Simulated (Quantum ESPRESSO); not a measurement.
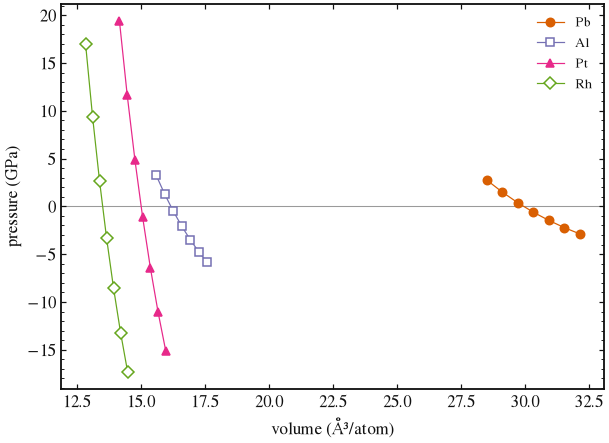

The plot gives the computed pressure against volume, with one curve for each element, for Al, Pb, Pt and Rh (all in space group Fm-3m (No. 225)).

Calculation (Quantum ESPRESSO 7.5): plane-wave DFT, no spin polarisation; energies at scaled volumes of the given cell, shape and fractions fixed, counted from the fit's minimum, third-order Birch-Murnaghan fit. Level: PBEsol.

- occupations: Fermi–Dirac
- smearing width: 0.05 eV
- potentials: PseudoDojo 0.4.1 SR PBEsol standard

Settings that differ: Pb: density cutoff 3050 eV, wave cutoff 762 eV, k mesh 9×9×9; Al: density cutoff 2180 eV, wave cutoff 544 eV, k mesh 11×11×11; Pt: density cutoff 4570 eV, wave cutoff 1140 eV, k mesh 12×12×12; Rh: density cutoff 4790 eV, wave cutoff 1200 eV, k mesh 12×12×12.

The numbers behind the figure:

Pb:
```csv
volume (Å³/atom),pressure (GPa)
28.50,2.77
29.11,1.51
29.72,0.39
30.32,-0.60
30.93,-1.46
31.54,-2.22
32.14,-2.88
```

Al:
```csv
volume (Å³/atom),pressure (GPa)
15.61,3.26
15.94,1.29
16.27,-0.48
16.60,-2.06
16.93,-3.48
17.27,-4.74
17.60,-5.87
```

Pt:
```csv
volume (Å³/atom),pressure (GPa)
14.18,19.37
14.48,11.65
14.78,4.86
15.08,-1.14
15.38,-6.43
15.68,-11.08
15.98,-15.16
```

Rh:
```csv
volume (Å³/atom),pressure (GPa)
12.85,17.00
13.12,9.38
13.40,2.64
13.67,-3.31
13.94,-8.57
14.22,-13.21
14.49,-17.29
```

Caveats: spin-orbit coupling left out, heavy elements (Pb, Pt).

Time and hardware: 4 timed runs behind this (PBEsol equation of state) needed 18 s to 1.9 min of wall time each, on one thread of Arm Neoverse V1 or Arm Neoverse V2. Launch command: `OMP_NUM_THREADS=1 pw.x -in pw.in > pw.out`. The hosts were shared with other jobs, which can slow a run.
